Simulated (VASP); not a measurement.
Geometry relaxation, with input and output: Al2Cu (part 1 of 2)

The run: geometry relaxation of Al2Cu (3 atoms in the cell). Method and program: Kohn-Sham DFT of a periodic cell, PBEsol, VASP PAW PBE potentials, recommended, no spin polarisation (VASP 6.6.1).

The structure derives from a Materials Project entry.

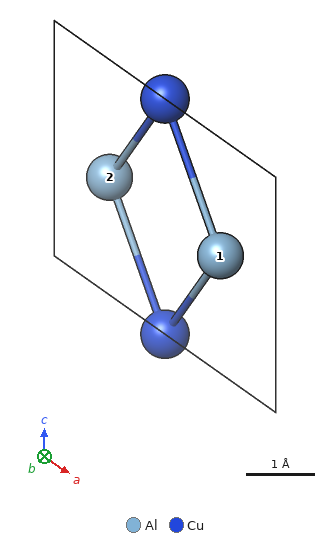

**Figure 1.** The structure as given in the input (ball-and-stick view of the cell of the calculation, along the b axis; atoms are numbered from 1 in the order of the input). Near neighbours in the crystal (not all of them lie inside the picture): Al has 4 Cu at 2.48 Å; Cu has 8 Al at 2.48 Å.

INCAR
```
SYSTEM = Al2Cu
ALGO = Normal
EDIFF = 1E-7
EDIFFG = -0.005
ENCUT = 600
GGA = PS
IBRION = 2
ISIF = 3
ISMEAR = 1
LASPH = .TRUE.
LCHARG = .FALSE.
LREAL = .FALSE.
LWAVE = .FALSE.
NELM = 80
NSW = 90
PREC = Accurate
SIGMA = 0.1
```

KPOINTS
```
k-points
0
G
  14 14 14
  0 0 0
```

POSCAR
```
Al2Cu                                   
1.0
   -2.0268048727      2.0268048727      2.8671494420
    2.0268048727     -2.0268048727      2.8671494420
    2.0268048727      2.0268048727     -2.8671494420
  Al              Cu            
     2     1
Direct
     0.7500000000000000    0.2500000000000000    0.5000000000000000
     0.2500000000000000    0.7500000000000000    0.5000000000000000
     0.5000000000000000    0.5000000000000000    0.0000000000000000
```

Hardware: 1 thread of Intel Xeon @ 2.90GHz (Ice Lake), 64 GiB of memory available, shared host.

Run as:
```bash
cat potpaw_PBE.64/Al/POTCAR potpaw_PBE.64/Cu/POTCAR > POTCAR
mpirun -np 1 vasp_std > vasp.out
```

OSZICAR
```
N       E                     dE             d eps       ncg     rms          rms(c)
DAV:   1     0.739158572873E+02    0.73916E+02   -0.77445E+03  5856   0.168E+03
DAV:   2    -0.117485637617E+02   -0.85664E+02   -0.79796E+02  5896   0.262E+02
DAV:   3    -0.155475892178E+02   -0.37990E+01   -0.35998E+01  7672   0.719E+01
DAV:   4    -0.156298953663E+02   -0.82306E-01   -0.82119E-01  7544   0.829E+00
DAV:   5    -0.156326688457E+02   -0.27735E-02   -0.27732E-02  8476   0.165E+00    0.159E+01
DAV:   6    -0.181279815553E+02   -0.24953E+01   -0.69961E+01  6524   0.309E+02    0.128E+01
DAV:   7    -0.132487793845E+02    0.48792E+01   -0.15165E+01  6992   0.106E+02    0.280E+00
DAV:   8    -0.130321827565E+02    0.21660E+00   -0.14068E+00  8456   0.384E+01    0.122E+00
DAV:   9    -0.130165780943E+02    0.15605E-01   -0.89742E-02  7828   0.363E+00    0.468E-01
DAV:  10    -0.130148943441E+02    0.16838E-02   -0.27220E-03  8580   0.122E+00    0.362E-01
DAV:  11    -0.130137919480E+02    0.11024E-02   -0.74890E-04  8388   0.952E-01    0.245E-01
DAV:  12    -0.130127201585E+02    0.10718E-02   -0.48251E-03  7508   0.262E+00    0.292E-02
DAV:  13    -0.130127312578E+02   -0.11099E-04   -0.27091E-04  8468   0.242E-01    0.233E-02
DAV:  14    -0.130127286894E+02    0.25684E-05   -0.45604E-06  9556   0.463E-02    0.151E-02
DAV:  15    -0.130127261320E+02    0.25574E-05   -0.75813E-06  7644   0.103E-01    0.210E-03
DAV:  16    -0.130127261936E+02   -0.61667E-07   -0.43530E-07  5780   0.788E-03
   1 F= -.13012726E+02 E0= -.13012571E+02  d E =-.130127E+02
       N       E                     dE             d eps       ncg     rms          rms(c)
DAV:   1    -0.130134324075E+02   -0.70628E-03   -0.87776E-03  6904   0.306E+00    0.224E-01
DAV:   2    -0.130135170277E+02   -0.84620E-04   -0.10272E-02  7148   0.393E+00    0.184E-01
DAV:   3    -0.130127585681E+02    0.75846E-03   -0.32281E-03  7148   0.223E+00    0.346E-02
DAV:   4    -0.130127430859E+02    0.15482E-04   -0.67133E-05  6924   0.102E-01    0.802E-03
DAV:   5    -0.130127416225E+02    0.14635E-05   -0.48696E-06  8572   0.701E-02    0.266E-03
DAV:   6    -0.130127414298E+02    0.19272E-06   -0.26125E-07  4604   0.163E-02    0.272E-04
DAV:   7    -0.130127414408E+02   -0.11047E-07   -0.14405E-07  3928   0.629E-03
   2 F= -.13012741E+02 E0= -.13012587E+02  d E =-.152472E-04
```

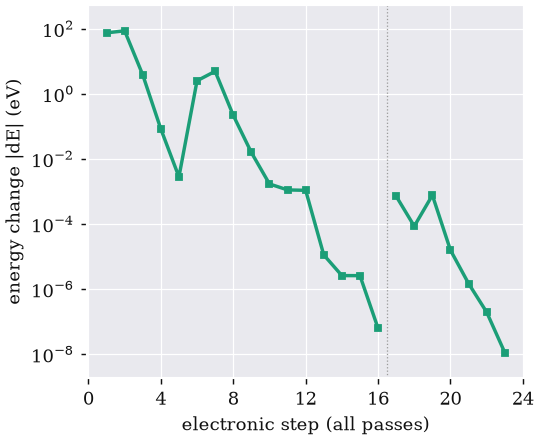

**Figure 2.** Convergence of the self-consistent field: energy change |dE| against the electronic step. Each stretch between dotted lines is the SCF of one geometry step of a relaxation. The 2 ionic steps take 7 to 16 electronic steps each. The density is held fixed in the first few steps, and dE rises again when its update begins.

Parts of OUTCAR
```
SYSTEM = Al2Cu
   EDIFF = 1E-7
   EDIFFG = -0.005
   ENCUT = 600
   GGA = PS
   IBRION = 2
   ISIF = 3
   ISMEAR = 1
   LASPH = .TRUE.
   LREAL = .FALSE.
   NELM = 80
   NSW = 90
   PREC = Accurate

 ion  position               nearest neighbor table
   1  0.750  0.250  0.500-   3 2.48   3 2.48   3 2.48   3 2.48   2 2.87   2 2.87   2 2.87   2 2.87
                             2 2.87   2 2.87
   2  0.250  0.750  0.500-   3 2.48   3 2.48   3 2.48   3 2.48   1 2.87   1 2.87   1 2.87   1 2.87
                             1 2.87   1 2.87
   3  0.500  0.500  0.000-   2 2.48   1 2.48   1 2.48   2 2.48   1 2.48   2 2.48   2 2.48   1 2.48

  LATTYP: Found a body centered tetragonal cell.
 ALAT       =     4.0536097454
 C/A-ratio  =     1.4146154278

  Lattice vectors:

 A1 = (  -2.0268048727,   2.0268048727,   2.8671494420)
 A2 = (   2.0268048727,  -2.0268048727,   2.8671494420)
 A3 = (   2.0268048727,   2.0268048727,  -2.8671494420)

Analysis of symmetry for initial positions (statically):
=====================================================================
 Subroutine PRICEL returns:
 Original cell was already a primitive cell.

 Routine SETGRP: Setting up the symmetry group for a
 body centered tetragonal supercell.

 Subroutine GETGRP returns: Found 16 space group operations
 (whereof 16 operations were pure point group operations)
 out of a pool of 16 trial point group operations.

The static configuration has the point symmetry D_4h.

Analysis of symmetry for dynamics (positions and initial velocities):
=====================================================================
 Subroutine PRICEL returns:
 Original cell was already a primitive cell.

 Routine SETGRP: Setting up the symmetry group for a
 body centered tetragonal supercell.

 Subroutine GETGRP returns: Found 16 space group operations
 (whereof 16 operations were pure point group operations)
 out of a pool of 16 trial point group operations.

The dynamic configuration has the point symmetry D_4h.

 Subroutine INISYM returns: Found 16 space group operations
 (whereof 16 operations are pure point group operations),
 and found     1 'primitive' translations

----------------------------------------------------------------------------------------

                                     Primitive cell

  volume of cell :      47.1123

  direct lattice vectors                    reciprocal lattice vectors
    -2.026804873  2.026804873  2.867149442     0.000000000  0.246693703  0.174389236
     2.026804873 -2.026804873  2.867149442     0.246693703  0.000000000  0.174389236
     2.026804873  2.026804873 -2.867149442     0.246693703  0.246693703  0.000000000

  length of vectors
     4.054185727  4.054185727  4.054185727     0.302108240  0.302108240  0.348877581

  position of ions in fractional coordinates (direct lattice)
     0.750000000  0.250000000  0.500000000
     0.250000000  0.750000000  0.500000000
     0.500000000  0.500000000  0.000000000

  ion indices of the primitive-cell ions
   primitive index   ion index
                 1           1
                 2           2
                 3           3

----------------------------------------------------------------------------------------

 KPOINTS: k-points

Automatic generation of k-mesh.
 Grid dimensions read from file:
 generate k-points for:   14   14   14

 Generating k-lattice:

  Cartesian coordinates                     Fractional coordinates (reciprocal lattice)
     0.000000000  0.017620979  0.012456374     0.071428571  0.000000000  0.000000000
     0.017620979  0.000000000  0.012456374     0.000000000  0.071428571  0.000000000
     0.017620979  0.017620979  0.000000000     0.000000000  0.000000000  0.071428571

  Length of vectors
     0.021579160  0.021579160  0.024919827

  Shift w.r.t. Gamma in fractional coordinates (k-lattice)
     0.000000000  0.000000000  0.000000000

 Subroutine IBZKPT returns following result:
 ===========================================

 Found    244 irreducible k-points:

 Following reciprocal coordinates:
            Coordinates               Weight
  0.000000  0.000000  0.000000      1.000000
  0.071429  0.000000  0.000000      8.000000
  0.142857 -0.000000  0.000000      8.000000
  0.214286  0.000000  0.000000      8.000000
  0.285714  0.000000  0.000000      8.000000
  0.357143  0.000000 -0.000000      8.000000
  0.428571  0.000000  0.000000      8.000000
  0.500000  0.000000  0.000000      4.000000
  0.071429  0.071429  0.000000      8.000000
  0.142857  0.071429  0.000000     16.000000
  0.214286  0.071429  0.000000     16.000000
  0.285714  0.071429  0.000000     16.000000
  0.357143  0.071429  0.000000     16.000000
  0.428571  0.071429  0.000000     16.000000
  0.500000  0.071429  0.000000     16.000000
 -0.428571  0.071429 -0.000000     16.000000
 -0.357143  0.071429  0.000000     16.000000
 -0.285714  0.071429  0.000000     16.000000
 -0.214286  0.071429 -0.000000     16.000000
 -0.142857  0.071429  0.000000     16.000000
 -0.071429  0.071429  0.000000      4.000000
  0.142857  0.142857  0.000000      8.000000
  0.214286  0.142857  0.000000     16.000000
  0.285714  0.142857  0.000000     16.000000
 [... further k-points ...]
   k-points           NKPTS =    244   k-points in BZ     NKDIM =    244   number of bands    NBANDS=     12
   number of dos      NEDOS =    301   number of ions     NIONS =      3
   total plane-waves  NPLWV =  32768
   dimension x,y,z NGX =    32 NGY =   32 NGZ =   32
   dimension x,y,z NGXF=    64 NGYF=   64 NGZF=   64
   ions per type =               2   1
   NGX,Y,Z   is equivalent  to a cutoff of  13.12, 13.12, 13.12 a.u.
   NGXF,Y,Z  is equivalent  to a cutoff of  26.24, 26.24, 26.24 a.u.
 SYSTEM =  Al2Cu
   PREC   = accura    normal or accurate (medium, high low for compatibility)
   ISTART =      0    job   : 0-new  1-cont  2-samecut
   ICHARG =      2    charge: 1-file 2-atom 10-const
   ISPIN  =      1    spin polarized calculation?
   LNONCOLLINEAR =      F non collinear calculations
   LSORBIT =      F    spin-orbit coupling
   LASPH  =      T    aspherical Exc in radial PAW
   ENCUT  =  600.0 eV  44.10 Ry    6.64 a.u.   8.10  8.10  8.10*2*pi/ulx,y,z
   NELM   =     80;   NELMIN=  2; NELMDL= -5     # of ELM steps
   EDIFF  = 0.1E-06   stopping-criterion for ELM
   LREAL  =      F    real-space projection
   EDIFFG = -.5E-02   stopping-criterion for IOM
   NSW    =     90    number of steps for IOM
   IBRION =      2    ionic relax: 0-MD 1-quasi-New 2-CG
   NFREE  =      1    steps in history (QN), initial steepest desc. (CG)
   ISIF   =      3    stress and relaxation
   ISYM   =      2    0-nonsym 1-usesym 2-fastsym
   POTIM  = 0.5000    time-step for ionic-motion
   TEBEG  =    0.0;   TEEND  =   0.0 temperature during run
   PSTRESS=    0.0 pullay stress
   NELECT =      17.0000    total number of electrons
   NUPDOWN=      -1.0000    fix difference up-down
   EMIN   =  10.00;   EMAX   =-10.00  energy-range for DOS
   EFERMI =   0.00;   METHOD = LEGACY
   ISMEAR =     1;   SIGMA  =   0.10  broadening in eV -4-tet -1-fermi 0-gaus
   EFERMI_NEDOS =   21; number of points for ismear=-14 and -15
   IALGO  =     38    algorithm
   IMIX   =      4    mixing-type and parameters
     AMIX     =   0.40;   BMIX     =  1.00
     AMIX_MAG =   1.60;   BMIX_MAG =  1.00
  volume/ion in A,a.u.               =      15.70       105.98
  Fermi-wavevector in a.u.,A,eV,Ry     =   1.165502  2.202480 18.482089  1.358395
  Thomas-Fermi vector in A             =   2.302027
   LORBIT       =      0    0 simple, 1 ext, 2 COOP (PROOUT), +10 PAW based schemes
   GGA     = PS    functional components
   LHFCALC =     F    Hartree Fock is set to
   AEXX    =    0.0000 exact exchange contribution
   IVDW    =     0    specifies the selected vdW correction
   LEPSILON=     F    determine dielectric tensor
```

Timing: the PBEsol cell relaxation behind this (3 atoms in its input) took 3.1 min on one MPI rank of Intel Xeon Platinum 8375C (Ice Lake). The machine was shared, so the time is rough.
